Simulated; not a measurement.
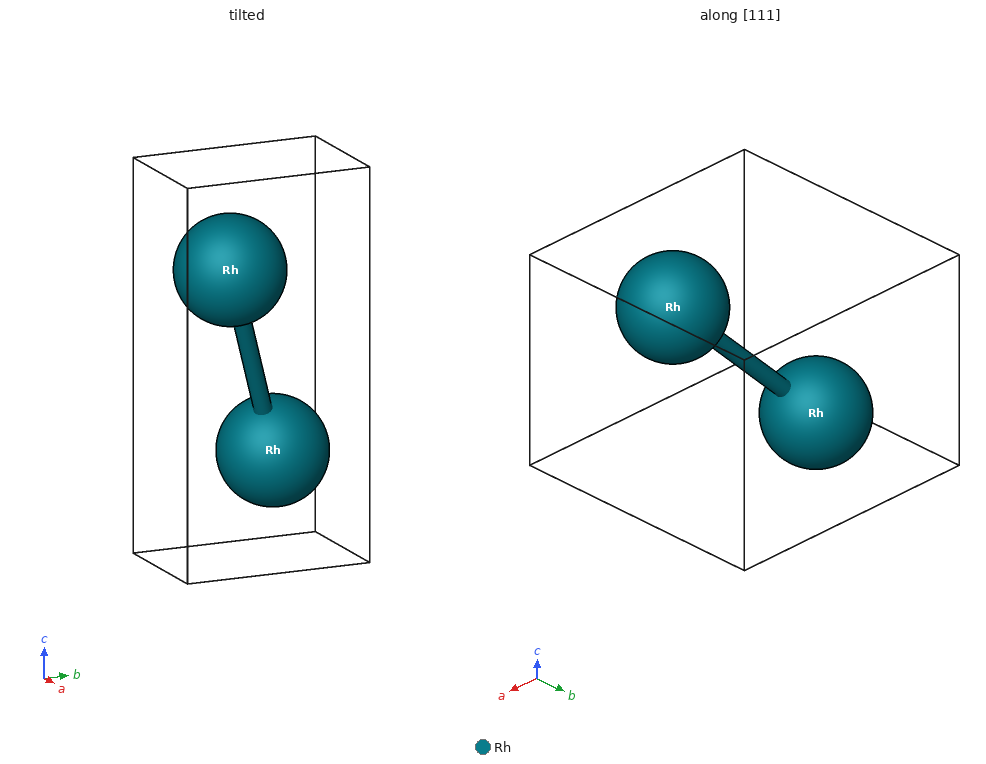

An orthographic ball-and-stick view of the structure, slightly off an axis and along [111]. The conventional unit cell is outlined; an atom on or near a face, edge or corner is repeated at each equivalent position. Cell: a = 2.541 Å, b = 2.541 Å, c = 4.088 Å, α = 90.00°, β = 90.00°, γ = 120.00°.

- The element is rhodium.
- The structure has P6_3/mmc (No. 194) symmetry and a primitive hexagonal lattice.
- The prototype is hexagonal close-packed (Mg type).
- The cell holds two atoms.
- The neighbours of Rh are twelve Rh in an anticuboctahedral arrangement at about 2.5 Å.
- The bonds build a three-dimensional framework.

Provenance: a structure listed in the Materials Project. Later steps of the study changed the cell or its atoms. It was the input of a calculation with the program.

At this level of theory the run's own cell isn't at rest (compressed, at 83 GPa), so its distances can differ from those at equilibrium, the more so the softer the solid.

Timing: the r2SCAN single point behind this (2 atoms in its input) took 56 s of wall time on one thread of Intel Xeon at 2.5 GHz (Skylake/Cascade Lake), with a peak memory of 0.53 GiB. The host was shared, and the program was a development build.
